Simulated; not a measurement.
Input of the run:

```yaml
crystal:
  lattice:
    - [4.2921, 0.0, 0.0]
    - [0.0, 4.2921, 0.0]
    - [0.0, 0.0, 4.2921]
  atoms:
    - { symbol: Yb, position: [0.0, 0.0, 0.0], spin: 1.0 }
    - { symbol: Al, position: [0.5, 0.0, 0.5] }
    - { symbol: Al, position: [0.5, 0.5, 0.0] }
    - { symbol: Al, position: [0.0, 0.5, 0.5] }
kpoints:
  mp_grid: { grid: [6, 6, 6] }
  band_path:
    path:
      - [0.0, 0.0, 0.0]
      - [0.0, 0.5, 0.0]
      - [0.5, 0.5, 0.0]
      - [0.0, 0.0, 0.0]
      - [0.5, 0.5, 0.5]
      - [0.0, 0.5, 0.0]
    npoints: 10
scf:
  occupations: { method: fermi_dirac, width: 0.05 }
hamiltonian:
  xc: pbesol
  pseudopotentials:
    kind: all_electron
    lapw: { basis_error: 0.002 }
    dirac_shells: { Al: ["2p"], Yb: ["4p", "3d"] }
magnetization:
  spin_polarized: true
output:
  forces: true
  stress: true
  eigenvalues: true
```

System: YbAl₃, space group Pm-3m, 4 atoms in the cell.

Method: PBEsol, all-electron LAPW, inner shells corrected to Dirac's equation, collinear spin, ferromagnetic start that ends with little or no moment, no spin-orbit coupling, 6×6×6 k mesh, Fermi-Dirac smearing of 0.05 eV.

Predict the main features of the band structure. The path is Γ–X–M–Γ–R–X.

A metal: 3 bands cross the Fermi level along this path. Bands cross the Fermi level on every line of the path. At R the nearest levels lie 0.31 eV below and 1.15 eV above the Fermi level. 4 bands within 1.5 eV of the Fermi level are narrower than 0.3 eV along the path; they lie between −0.5 and −0.2 eV and signal localised states.

Spin-orbit coupling is left out, which matters for Yb. The k mesh is thin for a metal, so its Fermi level is uncertain. Semilocal functionals put the filled 4f levels of Yb too high. The cell is at −5 GPa in this functional. The cell comes from a database of computed structures, and whether it is the stable form of this composition wasn't checked. Bands are joined in order of energy, so crossings between the computed points show as kinks or gaps.

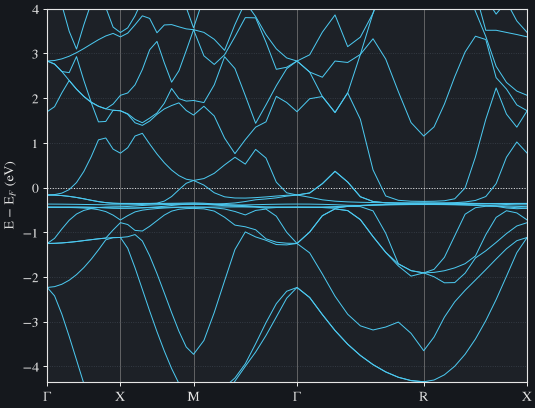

Band structure. Energies are counted from the Fermi level.

Run time: the PBEsol band structure behind this (4 atoms in its input) took 26 s of wall time on 4 threads of Arm Neoverse V1, with a peak memory of 0.57 GiB. The command was `dft run input.yaml --threads 4 --pin off --max-ram 12288MiB --backend cpu --events-out ev --progress --plain --runs-dir out`. The host was shared with other jobs. The program was a development build.
